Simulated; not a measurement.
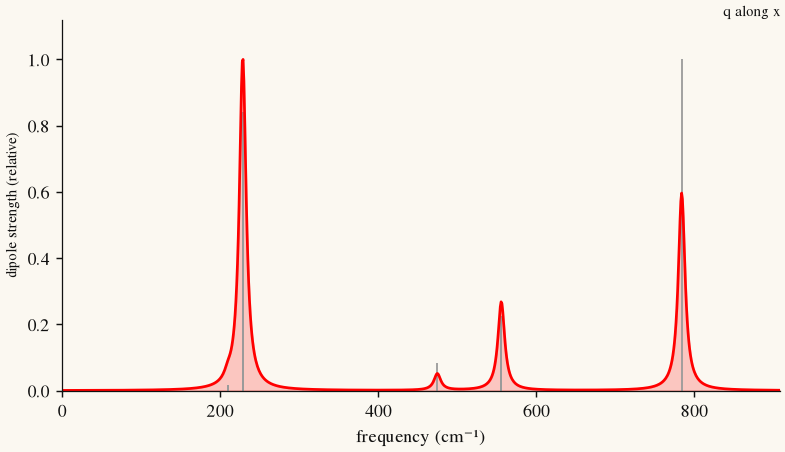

Method: optical phonons of an insulator on the approach to the zone centre along x, y and z with the field of polar modes, imaginary frequencies are negative, field response on a mesh refined by the program; plane waves with PAW datasets. Level: PBE, no spin polarisation. Hubbard U_eff: Ti d 4 eV.

wave cutoff 420 eV; k mesh 8×8×8; occupations fixed; pressure 25 GPa.

The given structure:
```xyz
5
Lattice="2.7383 1.5810 2.2358 -2.7383 1.5810 2.2358 0.0000 -3.1619 2.2358" Properties=species:S:1:pos:R:3 pbc="T T T"
Ba    0.0000    0.0000   -0.0286
Ti    0.0000    0.0000    3.3251
O     0.0000   -1.5810    4.4431
O    -1.3691    0.7905    4.4431
O     1.3691    0.7905    4.4431
```

Figure. Polar optical modes, transverse and longitudinal, approaching the zone centre along x for BaTiO₃, space group Pm-3m (No. 221). Lines are broadened by Lorentzians of 10 cm⁻¹ full width; the spectrum is scaled to its strongest line.

Run time: the PBE+U phonon run behind this took 7.3 min of wall time on 2 threads of Arm Neoverse V1, with a peak memory of 2.1 GiB. The host was shared, so the time is rough. The program was a development build.
